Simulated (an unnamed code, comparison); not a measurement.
System: PtAs₂ (cubic pyrite), space group Pa-3 (No. 205).

Method: density functional and related methods for the ideal system with static nuclei, beside a published experiment (unnamed code).

The measurement: powder X-ray diffraction refinement; powdered lead-flux-grown single crystals.

Settings: LDA: 420 eV, k mesh 6×6×6, own relaxed cell; PBE: 420 eV, k mesh 6×6×6, own relaxed cell; PBE+D3(BJ): 420 eV, k mesh 6×6×6, own relaxed cell; PBEsol: 420 eV, k mesh 6×6×6, own relaxed cell.

Predict the lattice constant a (Pa-3, standard setting) by several levels of theory beside the measured value. The cases: LDA; PBE; PBE+D3(BJ); PBEsol.

The measured value is 5.9752 ± 0.0002 Å. Nearest: PBEsol. From nearest to farthest: PBEsol 5.981 (+0.1 %); PBE+D3(BJ) 5.991 (+0.3 %); LDA 5.944 (−0.5 %); PBE 6.058 (+1.4 %) (values in Å). The measurement lies within the span of the levels: LDA falls short and PBE overshoots, the usual pattern of over- and underbinding.

| source | lattice constant (Å) |
| --- | --- |
| LDA | 5.944 |
| PBE | 6.058 |
| PBE+D3(BJ) | 5.991 |
| PBEsol | 5.981 |
| measured | 5.975 |

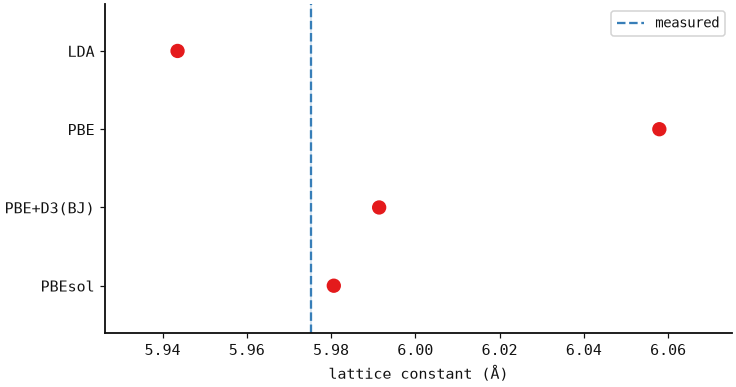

Note: about the measurement: measurement temperature not stated; powder contains a small amount of lead from the flux; about the measurement and the calculation: same cubic lattice constant of the same phase; measured presumably near room temperature, computed for static nuclei.

Notes kept with the whole set of runs made for this paper; some concern runs or levels that aren't shown here:
- Cells, moduli and phonons were computed without spin-orbit coupling.
- The runs used are flagged as follows: the SCF threshold is loose for the stress (PBE eos on 6×6×6).

Wall time of the runs with 12 atoms in the input, where recorded: PBE single point, 3.1 s; PBEsol single point, 6.1 s; PBEsol cell relaxation (2 runs), 21 to 50 s each; PBE cell relaxation, 45 s; PBE+D3(BJ) cell relaxation, 47 s; LDA cell relaxation, 60 s; PBEsol elastic-constant run, 7.4 min. They ran on 4 threads of Arm Neoverse V2 or Intel Xeon Platinum 8375C (Ice Lake). Each time covers all that its run computed. The hosts were shared, so the times are rough. The unnamed code was a development build.
